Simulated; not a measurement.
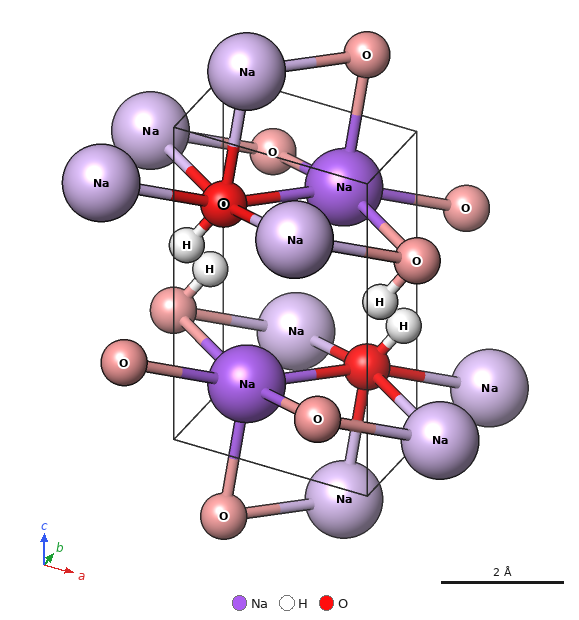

The structure above is drawn in ball-and-stick style and viewed slightly off an axis. Atoms at the boundary of the conventional unit cell (the box) are drawn once for each face, edge or corner they touch. Bonded atoms from the next cells complete the picture, in fainter colours.

NaHO, space group P2_1/m (No. 11), a = 3.370 Å, b = 3.437 Å, c = 5.331 Å, α = 90.00°, β = 103.03°, γ = 90.00°. Its origin is a structure as deposited in the Crystallography Open Database. Earlier steps of the study may have refined or changed the cell and positions. It was run through an electronic-structure code as a DFT input.

This one geometry was computed with an electronic-structure code (DFT, plane waves, PAW) at three levels of theory: PBE+D3(BJ), r2SCAN and PBEsol.

Question: How does the band gap change with the level of theory?

Answer: PBEsol: a gap of 3.26 eV, direct; PBE+D3(BJ): a gap of 3.39 eV, direct; r2SCAN: a gap of 4.05 eV, direct.

Question: Collect the results in a table.

Answer:
| level | cutoff (eV) | k-mesh of the run's cell | gap (eV) | pressure (GPa) |
| --- | --- | --- | --- | --- |
| PBE+D3(BJ) | 420 | 8×8×4 | 3.39 | 0.0 |
| r2SCAN | 500 | 8×8×4 | 4.05 | -0.8 |
| PBEsol | 420 | 8×8×4 | 3.26 | 0.5 |

Gaps are taken on the k-mesh or band path of each run.

Wall time of the runs with 6 atoms in the input: PBEsol single point, 70 s; PBE+D3(BJ) single point, 71 s; r2SCAN single point, 86 s. They ran on one thread of Intel Xeon Platinum 8488C (Sapphire Rapids). The times give a sense of scale, and aren't a controlled comparison. The hosts were shared with other jobs. The program was a development build.
